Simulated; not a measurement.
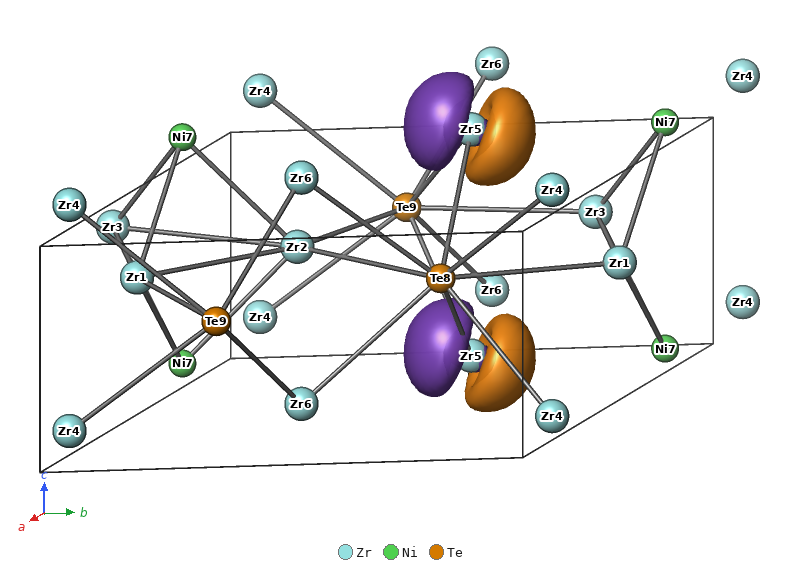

Zr6NiTe2: one atom of the 9-atom cell (and its periodic copies) was moved a little. Density after less density before, orange at +0.1 and purple at −0.1 e/Å³, seen slightly off an axis; cell a = 7.71 Å, b = 7.71 Å, c = 3.71 Å, α = 90.00°, β = 90.00°, γ = 120.00°. The lobes lie largely inside the PAW sphere, where the density is a smoothed one.

Space group P-62m; computed without spin polarisation. The cell comes from a database of computed structures, not from a measurement.

Method: DFT PBE, scalar-relativistic, plane waves, PAW.

> Find the displaced atom and its direction.

Zr5 moved towards the orange lobe, to the right in the picture. In the run the shift was 0.05 Å roughly along [0 1 −1] in the axes of the cell drawn.

> What restoring force does the calculation give for this move?

The force on it changes by 0.29 eV/Å along the move, against it: a stiffness of about 5.9 eV/Å² for this sublattice shift.

Cost: of two timed runs behind this (inputs of 9 atoms), the shorter took 96 s of wall time and the longer 3.8 min, on 2 threads of Arm Neoverse N1. The hosts were shared, so the times are rough. The program was a development build.
